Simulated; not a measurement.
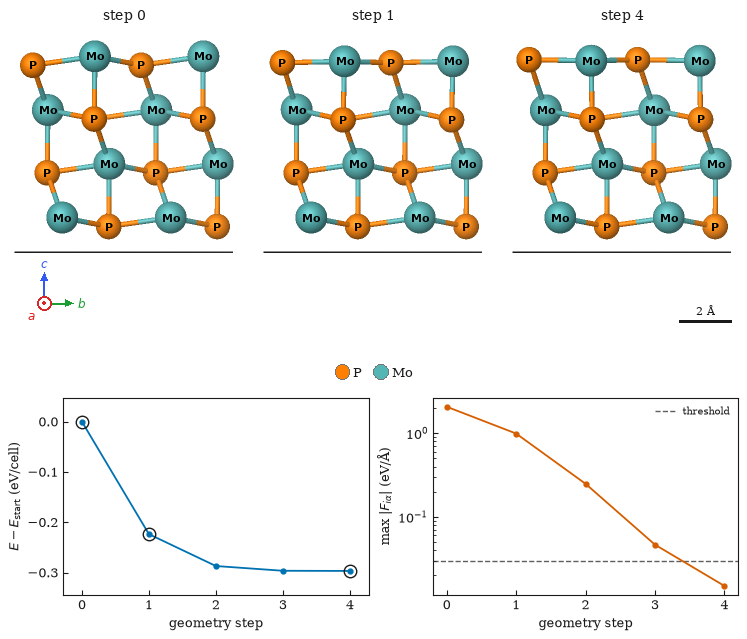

Frames of a constrained relaxation of a slab of composition MoP (cut from the P-6m2 phase), marked on the history of the run. Style: ball-and-stick. Shown: the 2 × 2 repeat of the cell, outlined in the plane, without the vacuum, along the a axis.

Case: clean slab, lower half held. The slab is the (1 0 1) face of MoP. 4 atoms are held fixed.

These are results of DFT PBEsol, scalar-relativistic, plane waves, PAW, not measurements.

Input file:
```yaml
crystal:
  lattice:
    - [3.2062346807, 0.0, 0.0]
    - [-1.6031173403, 4.2172371561, 0.0]
    - [0.0, 0.0, 23.6179833858]
  atoms:
    - { symbol: P, position: [0.4306277982, 0.8612555964, 0.3598952485] }
    - { symbol: Mo, position: [0.7167533578, 0.4335067157, 0.3746431171] }
    - { symbol: P, position: [0.147381156, 0.2947623121, 0.44838246] }
    - { symbol: Mo, position: [0.4335067157, 0.8670134314, 0.4631303286] }
    - { symbol: P, position: [0.8641345139, 0.7282690278, 0.5368696714] }
    - { symbol: Mo, position: [0.1502600735, 0.3005201471, 0.55161754] }
    - { symbol: P, position: [0.5808878717, 0.1617757435, 0.6253568829] }
    - { symbol: Mo, position: [0.8670134314, 0.7340268627, 0.6401047515] }
basis:
  ecutwfc: 420
kpoints:
  mp_grid: { grid: [10, 7, 1] }
hamiltonian:
  xc: pbesol
scf:
  occupations: { method: gaussian, width: 0.1 }
output:
  forces: true
  eigenvalues: true
relax:
  adjacent_minimum: "off"
  f_tol: 0.03
  max_steps: 70
  constraints: [{ sites: [0, 1, 2, 3] }]
efield:
  axis: 3
  dipole_correction: true
  ramp_width: 0.04
```

Launched with:
```bash
dft run input.yaml --threads 2 --pin off --max-ram 5120MiB --backend cpu --events-out ev --progress --plain --runs-dir out
```

**Describe the path.**

Over 4 geometry steps the energy falls by 0.297 eV per cell of the calculation. Largest force component left free by the constraints: 2.1 eV/Å at the start, 0.015 eV/Å at the end. P7 moves most: 0.22 Å at 17° to the normal (+c side). By element the largest moves are P 0.22 Å, Mo 0.18 Å. The cell stays as it was. Among the contacts that change: Mo6–P7 2.438 → 2.617 Å, P5–Mo8 2.438 → 2.285 Å, Mo6–Mo8 3.206 → 3.065 Å, P7–Mo8 2.438 → 2.412 Å. Bond angles that change, for instance: P5–Mo8–P7 81.2° → 91.7°, Mo6–P7–Mo8 135.4° → 125.5°, P5–Mo8–P7 82.2° → 90.3°. From step 0 to 1: Mo8 moves most (0.20 Å), energy −0.224 eV per cell of the calculation. From step 1 to 4: P7 moves most (0.15 Å), energy −73.1 meV per cell of the calculation.

```json
{"step": "0", "E − E(0), meV/atom": "0.00", "largest force component, eV/Å": "2.0775"}
{"step": "1", "E − E(0), meV/atom": "-27.95", "largest force component, eV/Å": "0.9925"}
{"step": "2", "E − E(0), meV/atom": "-35.87", "largest force component, eV/Å": "0.2490"}
{"step": "3", "E − E(0), meV/atom": "-37.05", "largest force component, eV/Å": "0.0466"}
{"step": "4", "E − E(0), meV/atom": "-37.09", "largest force component, eV/Å": "0.0150"}
```

Timing: a run of the PBEsol relaxation behind this (8 atoms in its input) took 1.9 min (wall time) on 2 threads of Arm Neoverse V2, with a peak memory of 0.74 GiB. The host was shared with other jobs. The program was a development build.
